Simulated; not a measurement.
## AlNi: 7 runs along one coordinate

System: AlNi (P4mm, 2 atoms in the cell).
Method: DFT PBE, scalar-relativistic, plane waves, PAW, no spin polarisation.

The 7 runs differ only in the geometry, by a shift of atoms along one path in a fixed cell. The shift s is measured from run 4: Al1 moves along the Cartesian direction (0.00, 0.00, 1.00). The structure derives from a Materials Project entry.

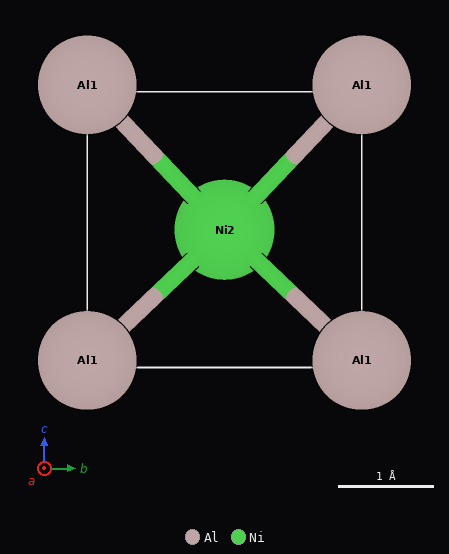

Figure 1. The structure of run 4 (ball-and-stick view of the cell of the calculation, along the a axis; atoms are numbered from 1 in the order of the input).

### Input of run 4
```yaml
crystal:
  lattice:
    - [2.042809807, -2.042809807, 0.0]
    - [2.042809807, 2.042809807, 0.0]
    - [0.0, 0.0, 2.9011416498]
  atoms:
    - { symbol: Al, position: [0.0, 0.0, 0.0258518918] }
    - { symbol: Ni, position: [0.5, 0.5, 0.5] }
basis:
  ecutwfc: 420
kpoints:
  mp_grid: { grid: [20, 20, 20] }
hamiltonian:
  xc: pbe
scf:
  occupations: { method: gaussian, width: 0.15 }
output:
  forces: true
  stress: true
  eigenvalues: true
```

Command:
```bash
dft run input.yaml --threads 1 --pin off --max-ram 2560MiB --backend cpu --events-out ev --progress --plain --runs-dir out
```

Run 5 differs from it as follows:
```diff
-    - { symbol: Al, position: [0.0, 0.0, 0.0258518918] }
+    - { symbol: Al, position: [0.0, 0.0, 0.0387778377] }
```

### Results, with one run withheld

| run | shift s of Al1 (Å) | free energy per atom, from the lowest run given (meV) | pressure (GPa) | force along the path (eV/Å) |
| --- | --- | --- | --- | --- |
| 1 | −0.3750 | 125.86 | 5.65 | 1.704 |
| 2 | −0.2250 | 29.95 | 1.46 | 0.852 |
| 3 | −0.0375 | 0.00 | 0.12 | −0.213 |
| 4 | 0.0000 | 5.99 | 0.38 | −0.426 |
| 5 | 0.0375 | ? | ? | ? |
| 6 | 0.1125 | 47.93 | 2.25 | −1.066 |
| 7 | 0.1875 | 95.89 | 4.36 | −1.492 |

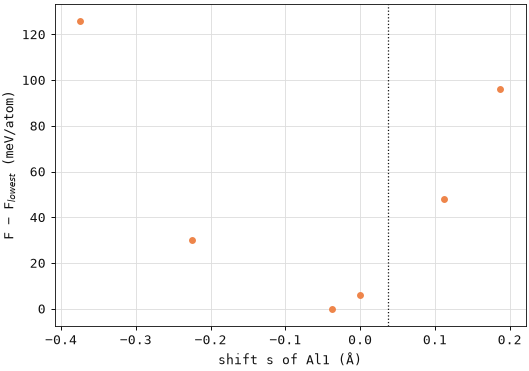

Figure 2. Free energy per atom of the runs given; the dotted line marks run 5.

Fit the runs given and predict run 5.

A cubic polynomial in the coordinate, fitted to the 6 runs given, misses them by at most 0.01 meV per atom. With x = s + 0.0562, it reads F = −1.5036 + 53.454 x + 1420.6 x² − 0.62276 x³ (meV per atom). At run 5 it gives 15.98 meV per atom, and the run itself gives 15.97. The slope of the fit gives a force −dF/ds of −0.639 eV/Å along the path (summed over the atoms that move), and the printed forces give −0.639 eV/Å. The fit has its minimum at s = −0.0750 Å.

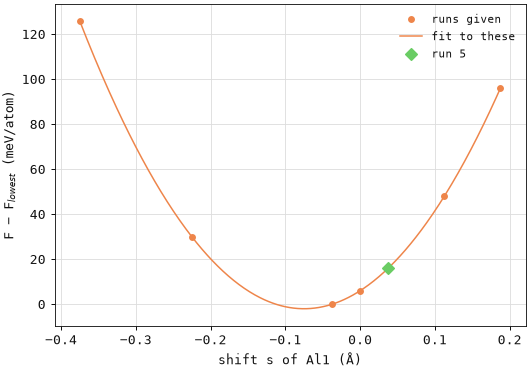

Figure 3. The fit and the withheld run.

### Output, shortened to warnings, some set-up lines, iterations and results (run 5)
```
Basis set: ecut = 420 eV, 461 PW (Γ), exchange–correlation on 40×40×40 points (8 copies of the dense FFT grid, shifted against one another)
Symmetry: 8 space group operations
k-points: 726 of 8000 (time reversal used)
Initial density: superposition of atomic densities (neutral atoms: chi_scale 0, normalization atom), corrected by the library's trained network
[...]
SCF iter   1: F=—  HF=-6378.498803 eV  |F-HF|=—  |Δ(HF+E_count)|=         —  Δρ=1.58e-3  dr2=3.27e-4  ethr=1.77e-3  ⟨swp⟩=4.4  Hψ=48836  notcnv=0
SCF iter   2: F=—  HF=-6378.498870 eV  |F-HF|=—  |Δ(HF+E_count)|=   6.68e-5  Δρ=9.22e-4  dr2=1.35e-4  ethr=1.56e-6  ⟨swp⟩=2.0  Hψ=23765  notcnv=0
SCF iter   3: F=—  HF=-6378.498889 eV  |F-HF|=—  |Δ(HF+E_count)|=   1.88e-5  Δρ=4.72e-5  dr2=2.48e-7  ethr=6.44e-7  ⟨swp⟩=1.2  Hψ=11446  notcnv=0
SCF iter   4: F=—  HF=-6378.498923 eV  |F-HF|=—  |Δ(HF+E_count)|=   3.47e-5  Δρ=9.44e-6  dr2=9.58e-9  ethr=1.18e-9  ⟨swp⟩=2.2  Hψ=17020  notcnv=0
SCF iter   5: F=-6378.498923 eV  HF=-6378.498923 eV  |F-HF|=5.82e-9  |Δ(HF+E_count)|=   4.98e-9  Δρ=6.67e-6  dr2=6.01e-9  ethr=4.56e-11  ⟨swp⟩=2.0  Hψ=17687  notcnv=0
SCF iter   6: F=-6378.498923 eV  HF=-6378.498923 eV  |F-HF|=2.55e-11  |Δ(HF+E_count)|=   1.46e-9  Δρ=6.57e-7  dr2=3.03e-11  ethr=2.86e-11  ⟨swp⟩=2.7  Hψ=35909  notcnv=0
SCF 1 converged in 6 iterations: F = -6378.498923 eV  dr2 = 3.03e-11
SCF converged after 6 iterations
Free energy (F): -6378.498923 eV
Harris-Foulkes:  -6378.498923 eV  (|F-HF|=2.55e-11)
Internal energy: -6378.488826 eV  (E = F + TS)
E sigma→0 (E₀):  -6378.493875 eV
Entropy (-TS):   -0.010098 eV (-5.049 meV/atom)
Fermi energy:    13.765221 eV
--- Per-component energies (eV) ---
  E_band       = -340.127193
  E_kinetic    = 310.711480
  E_local      = -4465.803630  (includes V_loc(G=0)·N_el)
  E_nonlocal   = 647.821715
  E_hartree    = 1921.361214
  E_xc         = -126.107798
  E_vxc        = -140.401344  (∫ρ·V_xc dr)
  E_paw        = -2100.435715  (= ΣΔE_a)
  E_vpaw       = -535.178377  (= ΣTr[D̂ρ^β])
  E_aug_tail   = 0.000486  (compensation charges beyond the density's cutoff)
  E_ewald      = -2566.036577
  E_smearing   = -0.010098  (= −TS)
  E_closure    = -0.000000  (closes the sum)
  Σ components = -6378.498923   (vs F -6378.498923, Δ=0.00e0)
--- Forces (eV/Å), atoms counted from 1 ---
  atom   1  Al     0.00000000     0.00000000    -0.63891225
  atom   2  Ni    -0.00000000    -0.00000000     0.63891688
  max |Σ_I F_I| component: 4.63e-6 eV/Å
--- Stress (GPa, compression-positive) ---
        1.129897      -0.000000       0.000000
       -0.000000       1.129897      -0.000000
        0.000000       0.000000       0.237631
  P = ⅓ Tr σ = 0.8325 GPa (8.325 kbar)
```

Notes: The run has no spin polarisation, so a magnetic state may lie lower.

Time and hardware: 7 timed runs behind this (PBE single point; inputs of 2 atoms) took 16 to 19 s of wall time each (median 17 s), on one thread of AMD EPYC 7R43 (Zen 3). The hosts were shared with other jobs. The program was a development build.
